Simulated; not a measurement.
# Hf3Ge: one change and its effect

System: Hf3Ge (I4/mmm, 4 atoms in the cell).
Method of the first run: Kohn-Sham DFT of a periodic cell, r2SCAN, built-in PAW, no spin polarisation.

The structure derives from a Materials Project entry. Text and figures count atoms from 1; the logs count them from 0 in places.

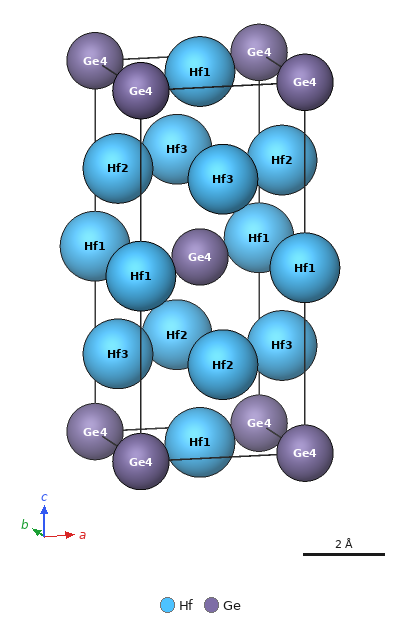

Fig. 1: The structure (spheres-only view of the cell 2 times as large as that of the calculation, set on its symmetry axes, seen slightly off an axis; atoms are numbered from 1 in the order of the input). An atom can appear more than once, as a periodic image.

**Input file, the first run**
```yaml
crystal:
  lattice:
    - [-2.1078417816, 2.1078417816, 4.6687865905]
    - [2.1078417816, -2.1078417816, 4.6687865905]
    - [2.1078417816, 2.1078417816, -4.6687865905]
  atoms:
    - { symbol: Hf, position: [0.5, 0.5, 0.0] }
    - { symbol: Hf, position: [0.25, 0.75, 0.5] }
    - { symbol: Hf, position: [0.75, 0.25, 0.5] }
    - { symbol: Ge, position: [0.0, 0.0, 0.0] }
hamiltonian:
  xc: r2scan
  pseudopotentials: { kind: paw }
kpoints:
  mp_grid: { grid: [9, 9, 9] }
scf:
  occupations: { method: fermi_dirac, width: 0.05 }
output:
  forces: true
  stress: true
  eigenvalues: true
```

Launched with:
```bash
dft run input.yaml --threads 2 --pin off --max-ram 5632MiB --backend cpu --events-out ev --progress --plain --runs-dir out
```

Hardware: 2 threads of Arm Neoverse N1, 112 GiB of memory available, shared host.

**Output, shortened to warnings, some set-up lines, iterations and results (the first run)**
```
Basis set: ecut = 500 eV, 2097 PW (Γ), exchange–correlation on 180×180×180 points (64 copies of the dense FFT grid, shifted against one another)
Symmetry: 16 space group operations
k-points: 75 of 729
Initial density: superposition of atomic densities (neutral atoms: chi_scale 0, normalization atom), corrected by the library's trained network
[...]
SCF iter   1: F=—  HF=-51503.111955 eV  |F-HF|=—  |Δ(HF+E_count)|=         —  Δρ=9.52e-3  dr2=5.18e-2  dr2_τ=6.26e-2  ethr=1.77e-3  ⟨swp⟩=4.2  Hψ=12069  notcnv=0  defer=17
SCF iter   2: F=—  HF=-51503.143610 eV  |F-HF|=—  |Δ(HF+E_count)|=   3.17e-2  Δρ=4.52e-3  dr2=1.52e-2  dr2_τ=2.78e-3  ethr=5.63e-5  ⟨swp⟩=2.0  Hψ=8913  notcnv=0  defer=162
SCF iter   3: F=—  HF=-51503.143221 eV  |F-HF|=—  |Δ(HF+E_count)|=   3.90e-4  Δρ=3.57e-3  dr2=9.07e-3  dr2_τ=4.35e-4  ethr=1.65e-5  ⟨swp⟩=2.0  Hψ=5613  notcnv=0  defer=162
SCF iter   4: F=—  HF=-51503.145436 eV  |F-HF|=—  |Δ(HF+E_count)|=   2.22e-3  Δρ=7.81e-4  dr2=5.71e-4  dr2_τ=3.15e-5  ethr=9.86e-6  ⟨swp⟩=2.0  Hψ=6593  notcnv=0  defer=162
SCF iter   5: F=—  HF=-51503.145312 eV  |F-HF|=—  |Δ(HF+E_count)|=   1.24e-4  Δρ=2.99e-4  dr2=6.19e-5  dr2_τ=4.00e-6  ethr=6.21e-7  ⟨swp⟩=2.0  Hψ=6628  notcnv=0  defer=162
SCF iter   6: F=—  HF=-51503.145418 eV  |F-HF|=—  |Δ(HF+E_count)|=   1.06e-4  Δρ=1.14e-4  dr2=1.57e-5  dr2_τ=1.02e-6  ethr=6.72e-8  ⟨swp⟩=2.0  Hψ=7286  notcnv=0  defer=162
SCF iter   7: F=—  HF=-51503.145419 eV  |F-HF|=—  |Δ(HF+E_count)|=   1.09e-6  Δρ=6.42e-5  dr2=6.96e-6  dr2_τ=4.64e-7  ethr=1.71e-8  ⟨swp⟩=2.0  Hψ=7435  notcnv=0  defer=162
SCF iter   8: F=—  HF=-51503.145417 eV  |F-HF|=—  |Δ(HF+E_count)|=   1.71e-6  Δρ=2.95e-5  dr2=1.23e-6  dr2_τ=4.32e-8  ethr=7.56e-9  ⟨swp⟩=2.0  Hψ=6898  notcnv=0  defer=162
SCF iter   9: F=—  HF=-51503.145417 eV  |F-HF|=—  |Δ(HF+E_count)|=   2.18e-7  Δρ=7.72e-6  dr2=6.23e-8  dr2_τ=5.41e-9  ethr=1.09e-10  ⟨swp⟩=7.3  Hψ=20565  notcnv=0
SCF iter  10: F=-51503.145417 eV  HF=-51503.145417 eV  |F-HF|=2.47e-9  |Δ(HF+E_count)|=   1.25e-8  Δρ=2.88e-6  dr2=7.40e-9  dr2_τ=1.05e-9  ethr=6.77e-11  ⟨swp⟩=4.0  Hψ=14427  …
SCF 1 converged in 10 iterations: F = -51503.145417 eV  dr2 = 7.40e-9
SCF converged after 10 iterations
Free energy (F): -51503.145417 eV
Harris-Foulkes:  -51503.145417 eV  (|F-HF|=2.47e-9)
Internal energy: -51503.129199 eV  (E = F + TS)
E sigma→0 (E₀):  -51503.137308 eV
Entropy (-TS):   -0.016218 eV (-4.055 meV/atom)
Fermi energy:    18.670203 eV
--- Per-component energies (eV) ---
  E_band       = -49.535553
  E_kinetic    = 1384.673097
  E_local      = -17531.683919  (includes V_loc(G=0)·N_el)
  E_nonlocal   = -3326.367426
  E_hartree    = 8194.355017
  E_xc         = -919.278294
  E_vxc        = -948.419147  (∫ρ·V_xc dr)
  E_paw        = -22891.051643  (= ΣΔE_a)
  E_vpaw       = 3936.120647  (= ΣTr[D̂ρ^β])
  E_aug_tail   = 0.000016  (compensation charges beyond the density's cutoff)
  E_vtau       = 47.432567  (kinetic-family band-sum trace: ∫τ·v_τ [+ j·A + Jᵃ·Aᵃ] dr)
  E_ewald      = -16413.654846
  E_core_change = -0.121200  (= ΣΔE_core)
  E_smearing   = -0.016218  (= −TS)
  E_closure    = 0.000000  (closes the sum)
  Σ components = -51503.145417   (vs F -51503.145417, Δ=0.00e0)
--- Forces (eV/Å), atoms counted from 1 ---
  atom   1  Hf     0.00000000     0.00000000     0.00000000
  atom   2  Hf    -0.00000000     0.00000000     0.00000000
  atom   3  Hf     0.00000000    -0.00000000     0.00000000
  atom   4  Ge     0.00000000     0.00000000     0.00000000
  max |Σ_I F_I| component: 6.94e-18 eV/Å
--- Stress (GPa, compression-positive) ---
       -4.162867       0.000000      -0.000000
        0.000000      -4.162867       0.000000
        0.000000       0.000000      -3.420785
  P = ⅓ Tr σ = -3.9155 GPa (-39.155 kbar)
```

The second run used a changed input.

**The two runs side by side**

```tsv
quantity	the first run	the second run
outcome	converged	converged
free energy per atom (eV)	−12875.7864	−12661.8219
energy per atom, smearing taken to zero (eV)	−12875.7843	−12661.8192
gap on the mesh (eV)	0.00	0.00
pressure (GPa)	−3.92	−10.17
largest force (eV/Å)	0.000	0.000
SCF iterations	10	8
irreducible k-points	75	75
plane waves at Γ	2097	1587
wall time (shared host)	51 s	18 s
```

What was changed in the input?

The change (lines with − go, lines with + come):
```diff
-  xc: r2scan
+  xc: lda
```

The total energies belong to different methods, so their difference says nothing on which is more stable or more accurate. The pressure goes from −3.92 to −10.17 GPa. The functional changes from r2SCAN to LDA. The SCF takes 8 iterations against 10. The default cutoff goes from 500 to 420 eV with the change. The plane waves at Γ go from 2097 to 1587. On the same kind of shared host the second run took about 0.35 times as long.

**Output, shortened to warnings, some set-up lines, iterations and results (the second run)**
```
Basis set: ecut = 420 eV, 1587 PW (Γ)
Symmetry: 16 space group operations
k-points: 75 of 729
Initial density: superposition of atomic densities (neutral atoms: chi_scale 0, normalization atom), corrected by the library's trained network
[...]
SCF iter   1: F=—  HF=-50647.290278 eV  |F-HF|=—  |Δ(HF+E_count)|=         —  Δρ=5.95e-3  dr2=1.64e-2  ethr=1.77e-3  ⟨swp⟩=5.0  Hψ=12338  notcnv=0  defer=55
SCF iter   2: F=—  HF=-50647.288100 eV  |F-HF|=—  |Δ(HF+E_count)|=   2.18e-3  Δρ=3.30e-3  dr2=5.12e-3  ethr=1.79e-5  ⟨swp⟩=2.0  Hψ=7369  notcnv=0  defer=103
SCF iter   3: F=—  HF=-50647.287822 eV  |F-HF|=—  |Δ(HF+E_count)|=   2.78e-4  Δρ=1.36e-3  dr2=1.08e-3  ethr=5.57e-6  ⟨swp⟩=2.0  Hψ=5504  notcnv=0  defer=103
SCF iter   4: F=—  HF=-50647.287503 eV  |F-HF|=—  |Δ(HF+E_count)|=   3.19e-4  Δρ=3.91e-4  dr2=1.27e-4  ethr=1.17e-6  ⟨swp⟩=2.0  Hψ=7444  notcnv=0  defer=103
SCF iter   5: F=—  HF=-50647.287480 eV  |F-HF|=—  |Δ(HF+E_count)|=   2.34e-5  Δρ=1.62e-4  dr2=1.89e-5  ethr=1.38e-7  ⟨swp⟩=2.0  Hψ=6588  notcnv=0  defer=103
SCF iter   6: F=—  HF=-50647.287462 eV  |F-HF|=—  |Δ(HF+E_count)|=   1.75e-5  Δρ=6.06e-5  dr2=2.51e-6  ethr=2.05e-8  ⟨swp⟩=2.0  Hψ=7528  notcnv=0  defer=103
SCF iter   7: F=—  HF=-50647.287462 eV  |F-HF|=—  |Δ(HF+E_count)|=   1.27e-7  Δρ=2.22e-5  dr2=4.56e-7  ethr=2.73e-9  ⟨swp⟩=2.0  Hψ=7493  notcnv=0  defer=103
SCF iter   8: F=-50647.287462 eV  HF=-50647.287462 eV  |F-HF|=5.63e-8  |Δ(HF+E_count)|=   3.29e-7  Δρ=9.98e-6  dr2=8.08e-8  ethr=1.09e-10  ⟨swp⟩=10.1  Hψ=19382  notcnv=0
SCF 1 converged in 8 iterations: F = -50647.287462 eV  dr2 = 8.08e-8
SCF converged after 8 iterations
Free energy (F): -50647.287462 eV
Harris-Foulkes:  -50647.287462 eV  (|F-HF|=5.63e-8)
Internal energy: -50647.266286 eV  (E = F + TS)
E sigma→0 (E₀):  -50647.276874 eV
Entropy (-TS):   -0.021176 eV (-5.294 meV/atom)
Fermi energy:    18.366888 eV
--- Per-component energies (eV) ---
  E_band       = -26.919828
  E_kinetic    = 1386.056470
  E_local      = -17573.866003  (includes V_loc(G=0)·N_el)
  E_nonlocal   = -3277.340527
  E_hartree    = 8189.037793
  E_xc         = -967.790248
  E_vxc        = -864.809421  (∫ρ·V_xc dr)
  E_paw        = -21998.989224  (= ΣΔE_a)
  E_vpaw       = 3924.965206  (= ΣTr[D̂ρ^β])
  E_aug_tail   = 0.000243  (compensation charges beyond the density's cutoff)
  E_ewald      = -16413.654846
  E_core_change = 9.280054  (= ΣΔE_core)
  E_smearing   = -0.021176  (= −TS)
  E_closure    = 0.000000  (closes the sum)
  Σ components = -50647.287462   (vs F -50647.287462, Δ=0.00e0)
--- Forces (eV/Å), atoms counted from 1 ---
  atom   1  Hf     0.00000000     0.00000000     0.00000000
  atom   2  Hf     0.00000000    -0.00000000     0.00000000
  atom   3  Hf     0.00000000     0.00000000     0.00000000
  atom   4  Ge     0.00000000     0.00000000    -0.00000000
  max |Σ_I F_I| component: 7.10e-30 eV/Å
--- Stress (GPa, compression-positive) ---
      -10.401571       0.000000       0.000000
        0.000000     -10.401571      -0.000000
        0.000000       0.000000      -9.695073
  P = ⅓ Tr σ = -10.1661 GPa (-101.661 kbar)
```

For both runs: Spin–orbit coupling is left out, which matters for Hf. For the second run: The cell is under a tension of 10.2 GPa at this level, so it is not at its volume of zero pressure.
